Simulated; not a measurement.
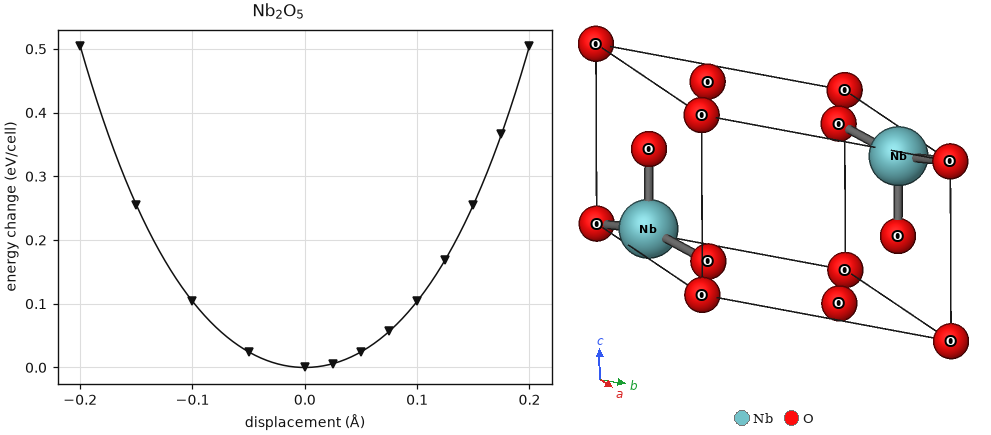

The figure shows the energy change against displacement for Nb₂O₅, space group C2/m (No. 12). The cell is drawn beside the plot.

Starting cell:
```
CELL_PARAMETERS angstrom
6.44747 -1.91193 0.00769
6.44747 1.91193 0.00769
-0.05359 0.00000 3.98238
ATOMIC_POSITIONS crystal
Nb 0.85365 0.85365 0.93349
Nb 0.14635 0.14635 0.06651
O 0.85121 0.85121 0.48794
O 0.14879 0.14879 0.51206
O 0.00000 0.00000 0.00000
O 0.68479 0.68479 0.00397
O 0.31521 0.31521 0.99603
```

How it was computed, with an electronic-structure code: all atoms of one element of a crystal moved along a line, all else fixed, by plane-wave density functional theory with PAW datasets, free energies less that of the undisturbed cell, pressure positive in compression; scalar-relativistic. Level: r2SCAN, no spin polarisation.

```tsv
setting	value
wave cutoff	500 eV
k mesh	6×6×6
occupations	Gaussian
smearing width	0.05 eV
k shift	(0, 0, 0) (mesh steps)
start	relaxed
moved element	Nb
direction	(1, 0, 0) (Cartesian unit vector)
```

The points at displacement −0.15, −0.05, 0.1 and 0.2 follow from computed ones by symmetry.

From this curve and the settings, what does the calculation give for the force along the direction (sum over moved atoms), pressure and gap on the k mesh at the same points?

The force along the direction (sum over moved atoms) falls from 6.2 eV/Å at displacement −0.200 Å to −6.2 eV/Å at 0.200 Å, and changes sign near 0.000 Å. The pressure goes from 4.073 GPa at displacement −0.200 Å to 4.073 GPa at 0.200 Å, not monotonically, with a low of −0.002 GPa at 0.000 Å. The gap on the k mesh stays open and runs from 2.553 eV at displacement −0.200 Å to 2.553 eV at 0.200 Å, with its largest value, 2.735 eV, at 0.000 Å.

```json
{"displacement (Å)": "-0.200", "force along the direction (sum over moved atoms) (eV/Å)": "6.2", "pressure (GPa)": "4.073", "gap on the k mesh (eV)": "2.553"}
{"displacement (Å)": "-0.150", "force along the direction (sum over moved atoms) (eV/Å)": "3.9", "pressure (GPa)": "2.246", "gap on the k mesh (eV)": "2.627"}
{"displacement (Å)": "-0.100", "force along the direction (sum over moved atoms) (eV/Å)": "2.2", "pressure (GPa)": "0.982", "gap on the k mesh (eV)": "2.685"}
{"displacement (Å)": "-0.050", "force along the direction (sum over moved atoms) (eV/Å)": "1.0", "pressure (GPa)": "0.242", "gap on the k mesh (eV)": "2.722"}
{"displacement (Å)": "0.000", "force along the direction (sum over moved atoms) (eV/Å)": "0.0", "pressure (GPa)": "-0.002", "gap on the k mesh (eV)": "2.735"}
{"displacement (Å)": "0.025", "force along the direction (sum over moved atoms) (eV/Å)": "-0.5", "pressure (GPa)": "0.059", "gap on the k mesh (eV)": "2.732"}
{"displacement (Å)": "0.050", "force along the direction (sum over moved atoms) (eV/Å)": "-1.0", "pressure (GPa)": "0.242", "gap on the k mesh (eV)": "2.722"}
{"displacement (Å)": "0.075", "force along the direction (sum over moved atoms) (eV/Å)": "-1.6", "pressure (GPa)": "0.549", "gap on the k mesh (eV)": "2.706"}
{"displacement (Å)": "0.100", "force along the direction (sum over moved atoms) (eV/Å)": "-2.2", "pressure (GPa)": "0.982", "gap on the k mesh (eV)": "2.685"}
{"displacement (Å)": "0.125", "force along the direction (sum over moved atoms) (eV/Å)": "-3.0", "pressure (GPa)": "1.546", "gap on the k mesh (eV)": "2.659"}
{"displacement (Å)": "0.150", "force along the direction (sum over moved atoms) (eV/Å)": "-3.9", "pressure (GPa)": "2.246", "gap on the k mesh (eV)": "2.627"}
{"displacement (Å)": "0.175", "force along the direction (sum over moved atoms) (eV/Å)": "-5.0", "pressure (GPa)": "3.086", "gap on the k mesh (eV)": "2.592"}
{"displacement (Å)": "0.200", "force along the direction (sum over moved atoms) (eV/Å)": "-6.2", "pressure (GPa)": "4.073", "gap on the k mesh (eV)": "2.553"}
```

Timing: 9 of the runs behind this (r2SCAN single point; inputs of 7 atoms) took 17 to 25 s of wall time each (median 23 s), on 2 threads of Intel Xeon Platinum 8259CL (Skylake/Cascade Lake). Launch command: `dft run input.yaml --threads 2 --pin off --max-ram 5120MiB --backend cpu --events-out ev --progress --plain --runs-dir out`. The hosts were shared, and the program was a development build.
